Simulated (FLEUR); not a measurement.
# A series of single points on Re

System: Re (Fm-3m, 1 atom in the cell).
Method: Kohn-Sham DFT of a periodic cell, PBE, all-electron, no spin polarisation (FLEUR MaX-R8.1 (later development tree)).

The 7 runs differ only in the geometry, by an even scaling of the cell at fixed fractional positions. The structure derives from an entry of the Crystallography Open Database.

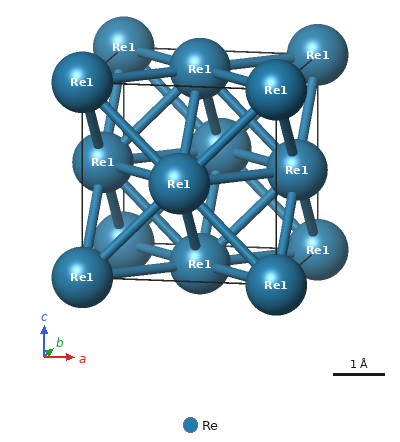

Figure 1. The structure of run 4 (ball-and-stick view of the cell 4 times as large as that of the calculation, set on its symmetry axes, seen slightly off an axis; atoms are numbered from 1 in the order of the input).

### Input of run 4
```
<?xml version="1.0" encoding="UTF-8" standalone="no"?>
<fleurInput fleurInputVersion="0.39">
   <comment>
      Re                                                                                                  
   </comment>
   <calculationSetup>
      <cutoffs Kmax="4.1" Gmax="12.7" GmaxXC="12.7" numbands="0"/>
      <scfLoop itmax="60" minDistance="0.00001" maxIterBroyd="15" imix="Anderson" alpha="0.05" precondParam="0.0" spinf="2.0" sdNocoIR="T"/>
      <coreElectrons ctail="T" frcor="F" kcrel="0" coretail_lmax="0"/>
      <xcFunctional name="pbe" relativisticCorrections="F"/>
      <magnetism jspins="1"/>
      <soc l_soc="F" theta="0.0" phi="0.0" spav="F"/>
      <expertModes spex="0" secvar="F"/>
      <geometryOptimization l_f="T" forcealpha="1.0" forcemix="BFGS" epsdisp="0.0005" epsforce="0.0002"/>
      <ldaU l_linMix="F" mixParam="0.05" spinf="1.0"/>
   </calculationSetup>
   <cell>
      <bzIntegration valenceElectrons="29.0" mode="hist" fermiSmearingEnergy="0.00183747">
         <kPointListSelection listName="default-1"/>
         <!-- k-points included here -->
         <xi:include xmlns:xi="http://www.w3.org/2001/XInclude" href="kpts.xml"> </xi:include>
      </bzIntegration>
      <!-- symmetry operations included here -->
      <xi:include xmlns:xi="http://www.w3.org/2001/XInclude" href="sym.xml"> </xi:include>
      <bulkLattice scale="1.0">
         <bravaisMatrix>
            <row-1>    0.0000000000000000     3.7322090960850001     3.7322090960850001</row-1>
            <row-2>    3.7322090960850001     0.0000000000000000     3.7322090960850001</row-2>
            <row-3>    3.7322090960850001     3.7322090960850001     0.0000000000000000</row-3>
         </bravaisMatrix>
      </bulkLattice>
   </cell>
   <atomSpecies>
      <species name="Rhenium (Re)" element="Re" atomicNumber="75">
         <mtSphere radius="2.39" gridPoints="807" logIncrement="0.016"/>
         <atomicCutoffs lmax="10" lnonsphr="8"/>
         <electronConfig flipSpins="F">
            <coreConfig>(1s1/2) (2s1/2) (2p1/2) (2p3/2) (3s1/2) (3p1/2) (3p3/2) (4s1/2) (3d3/2) (3d5/2) (4p1/2) (4p3/2) (4d3/2) (4d5/2)</coreConfig>
            <valenceConfig>(5s1/2) (5p1/2) (5p3/2) (6s1/2) (4f5/2) (4f7/2) (5d3/2) (5d5/2)</valenceConfig>
            <stateOccupation state="(5d3/2)" spinUp="1.000000" spinDown="1.000000"/>
            <stateOccupation state="(5d5/2)" spinUp="1.500000" spinDown="1.500000"/>
         </electronConfig>
         <energyParameters s="6" p="6" d="5" f="4"/>
         <lo type="SCLO" l="0" n="5" eDeriv="0"/>
         <lo type="SCLO" l="1" n="5" eDeriv="0"/>
         <lo type="SCLO" l="2" n="5" eDeriv="2"/>
         <lo type="SCLO" l="3" n="4" eDeriv="2"/>
      </species>
   </atomSpecies>
   <atomGroups>
      <atomGroup species="Rhenium (Re)">
         <relPos label="                   1">.0000000000 .0000000000 .0000000000</relPos>
         <force calculate="T" relaxXYZ="TTT"/>
      </atomGroup>
   </atomGroups>
   <output dos="F" band="F" slice="F">
      <checks vchk="F" cdinf="F"/>
      <bandDOS minEnergy="-.5*Htr" maxEnergy="0.5*Htr" sigma="0.015" storeEVData="T"/>
      <vacuumDOS vacdos="F" integ="F" star="F" nstars="0" locx1="0.0" locy1="0.0" locx2="0.0" locy2="0.0" nstm="0" tworkf="0.0"/>
      <unfoldingBand unfoldBand="F" supercellX="1" supercellY="1" supercellZ="1"/>
      <plotting iplot="0" polar="F">
         <plot TwoD="T" vec1="  1.0  0.0  0.0" vec2="  0.0  1.0  0.0" vec3="  0.0  0.0  1.0" zero="  0.0  0.0  0.0" file="plot"/>
      </plotting>
      <chargeDensitySlicing numkpt="0" minEigenval="0.0" maxEigenval="0.0" nnne="0" pallst="F"/>
      <specialOutput eonly="F"/>
      <moessbauerParams electricFieldGradient="T" isomerShift="T" coreHyperfine="T" valenceHyperfine="T"/>
      <magneticCircularDichroism mcd="F" energyLo="-10.0" energyUp="0.0"/>
   </output>
  <!-- We include the file relax.xml here to enable relaxations (see documentation) -->
  <xi:include xmlns:xi="http://www.w3.org/2001/XInclude" href="relax.xml"> <xi:fallback/> </xi:include>
</fleurInput>
```

Command:
```bash
inpgen -f crystal.txt -profile fastHighL; fleur_MPI
```

Run 2 has the same physical settings and fractional positions; its lattice vectors (Å) are:
```
   0.000000    1.948308    1.948308
   1.948308    0.000000    1.948308
   1.948308    1.948308    0.000000
```

### Results, with one run withheld

```csv
run,volume per atom (Å³),"free energy per atom, from the lowest run given (meV)"
1,14.483,22.73
2,14.791,?
3,15.099,0.00
4,15.407,10.06
5,15.716,32.94
6,16.024,66.64
7,16.332,110.42
```

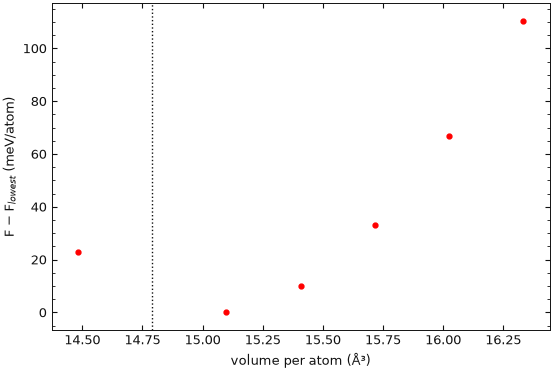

Figure 2. Free energy per atom of the runs given; the dotted line marks run 2.

What should run 2 give?

A cubic polynomial in V^(−2/3) (the Birch–Murnaghan form), fitted to the 6 runs given, misses them by at most 0.10 meV per atom. With x = V^(−2/3) − 0.16093 Å⁻², it reads F = 15.069 − 9339 x + 1.3961e+06 x² + 1.5352e+06 x³ (meV per atom). At run 2 it gives 3.61 meV per atom, and the run itself gives 3.52. The fit has its minimum at 15.022 Å³ per atom, where V d²F/dV² gives 361 GPa: the bulk modulus at this level, since symmetry fixes the shape and the positions.

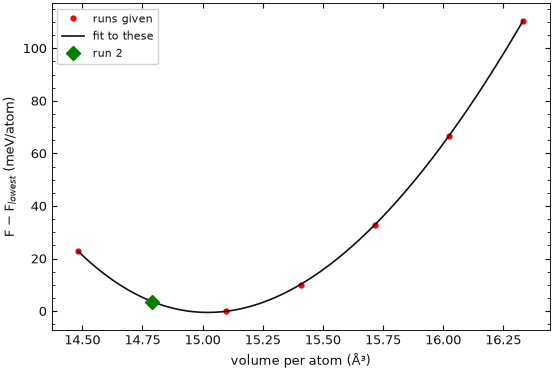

Figure 3. The fit and the withheld run.

### Output (run 2)
```
Welcome to FLEUR        (www.flapw.de)
      MaX-Release 8.1          (www.max-centre.eu)

 ========== k-point set info ==========
 Selected k-point list: default-1
 k-point list type: mesh
 12 x 12 x 12
 Number of k points: 72

 ------------Calculation Setup---------------------------
 Number of MPI-tasks      :            1
 Number of PE/node        :            1
 Number of OMP-threads    :            1
 Most efficient MPI parallelization for:
           1           2           3           4           6           8           9          12          18          24          36          72
 Additional eigenvalue parallelization possible
 Number of basis functions:          153
 Approximate size of matrices (H+S) per k-point:         0.000 GB
 --------------------------------------------------------

 Iteration:     1   Distance:      14.42254956 me/bohr^3

 Iteration:     2   Distance:      13.10980937 me/bohr^3

 Iteration:     3   Distance:       5.87130123 me/bohr^3

 Iteration:     4   Distance:       1.73951932 me/bohr^3

 Iteration:     5   Distance:       1.52032635 me/bohr^3

 Iteration:     6   Distance:       0.17155958 me/bohr^3

 Iteration:     7   Distance:       0.17085550 me/bohr^3

 Iteration:     8   Distance:       0.01834428 me/bohr^3

 Iteration:     9   Distance:       0.00734542 me/bohr^3

 Iteration:    10   Distance:       0.00157689 me/bohr^3

 Iteration:    11   Distance:       0.00004267 me/bohr^3

 Iteration:    12   Distance:       0.00006702 me/bohr^3

 Iteration:    13   Distance:       0.00000214 me/bohr^3

 ********************************************************************
 Run finished successfully
 Stop message:
   all done
 ********************************************************************
```

Notes: Spin–orbit coupling is left out, which matters for Re.

Wall-clock times: PBE equation of state (6 runs), 10 to 11 s each; PBE single point, 23 s. They ran on one thread of Arm Neoverse V2. Each time covers all that its run computed. The hosts were shared with other jobs, which can slow a run.
